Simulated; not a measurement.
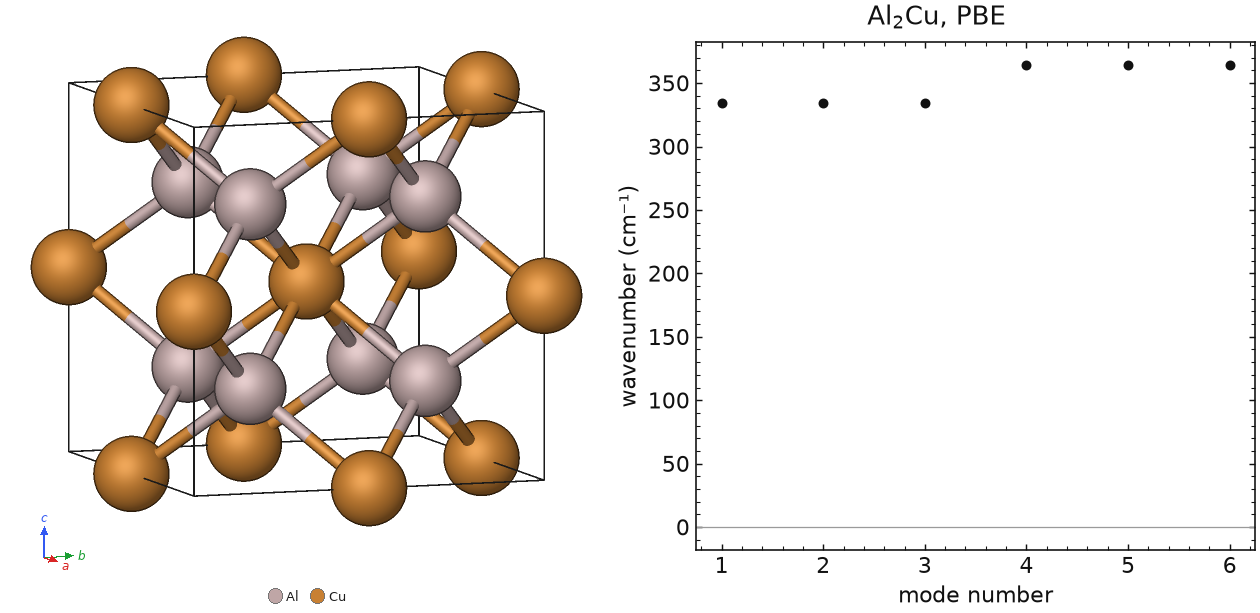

The picture above shows the zone-centre optical phonon frequencies (the three acoustic modes are left out) for Al₂Cu, space group Fm-3m (No. 225). The conventional cell is drawn beside the plot.

Structure:
```cif
data_structure
_symmetry_space_group_name_H-M 'P 1'
_symmetry_Int_Tables_number 1
_cell_length_a 3.8768
_cell_length_b 3.8768
_cell_length_c 3.8768
_cell_angle_alpha 120.000
_cell_angle_beta 120.000
_cell_angle_gamma 90.000
_cell_volume 41.20
loop_
_atom_site_label
_atom_site_type_symbol
_atom_site_fract_x
_atom_site_fract_y
_atom_site_fract_z
_atom_site_occupancy
Al1 Al 0.75000 0.25000 0.50000 1
Al2 Al 0.25000 0.75000 0.50000 1
Cu1 Cu 0.50000 0.50000 0.00000 1
```

Computed with an electronic-structure code: harmonic phonon frequencies at the zone centre with atoms at rest in the given cell, without the long-range term of polar modes, the three translations left out, imaginary frequencies are negative; plane waves with PAW datasets, Γ-centred k mesh. Level: PBE, no spin polarisation.

```
       setting            value
   wave cutoff           420 eV
        k mesh         16×16×16
   occupations      Fermi–Dirac
smearing width          0.15 eV
      pressure           22 GPa
 phonon method  linear response
```

> What do the frequencies say about stability?

No frequency is imaginary, so the structure is stable to these displacements (zone-boundary modes weren't tested here).

> Where does the highest mode lie?

The highest mode lies at 364.3 cm⁻¹.

> List the optical modes with their degeneracies.

334.1 (×3), 364.3 (×3) cm⁻¹.

Limits of the calculation: metal sensitive to the k mesh.

The PBE phonon run behind this needed 74 s of wall time on one thread of AMD EPYC 7R43 (Zen 3), with a peak memory of 1 GiB. The command was `dft run input.yaml --threads 1 --pin off --max-ram 3072MiB --backend cpu --events-out ev --progress --plain --runs-dir out`. The host was shared, so the time is rough. The program was a development build.
